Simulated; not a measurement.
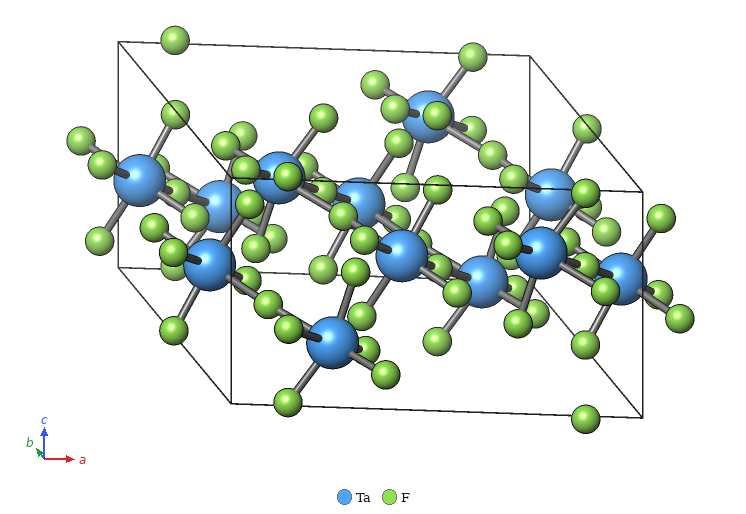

The figure gives a ball-and-stick picture of the atoms, viewed slightly off an axis. Thin lines show the conventional unit cell, with boundary atoms drawn in all their periodic places. Some neighbours outside the box are added.

Sticks join F–Ta up to 2.36 Å (cut-off distances).

The composition is TaF5.

> How many neighbours does Ta have, and of what kind?

Each Ta has six F in a distorted octahedral arrangement.

> What is the topology of the bonding, in broad terms?

The bonds build separate Ta4F20 groups.

The structure comes from a structure listed in the Materials Project. The structure drawn was relaxed with the program, DFT PBE, scalar-relativistic, plane waves, PAW.

The PBE cell relaxation behind this (24 atoms in its input) needed 35 s on 4 threads of Intel Xeon 6975P-C (Granite Rapids), with a peak memory of 1.9 GiB. The host was shared with other jobs. The program was a development build.
